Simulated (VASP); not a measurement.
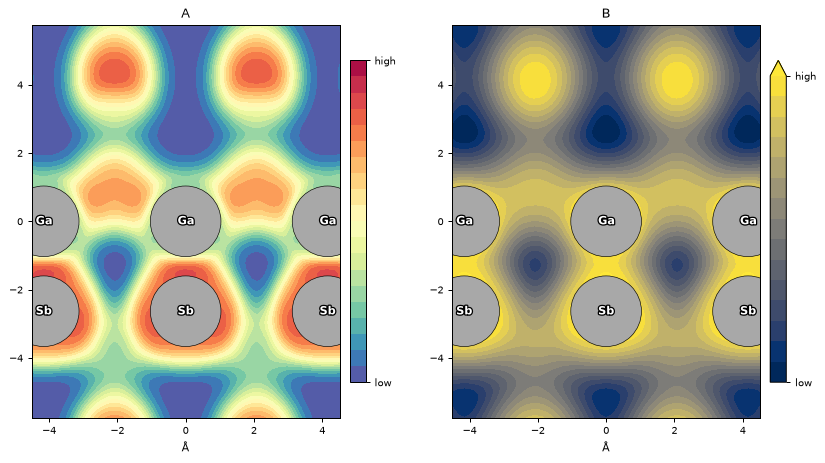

GaSb: 2 fields on the (100) plane of the conventional cell, with unlabelled colour scales. Grey discs cover the atomic cores.

Space group R3m; computed pressure about 4 GPa in this cell.

Computed with Kohn-Sham DFT of a periodic cell, PBEsol, VASP PAW PBE potentials, recommended (VASP 6.6.1).

Which field does each panel show? The fields are: electron localisation function and valence pseudo-density.

Answer. Panel A: electron localisation function. Panel B: valence pseudo-density. From the grid: Ga–Sb (2.63 Å): the density is about 0.4 e/Å³ at the midpoint; the ELF peaks at about 0.85 between the atoms (a covalent bond).

The PBEsol single point behind this (2 atoms in its input) needed 31 s on one MPI rank of Intel Xeon Platinum 8488C (Sapphire Rapids). Command: `mpirun -np 1 vasp_std > vasp.out`. The host was shared with other jobs.
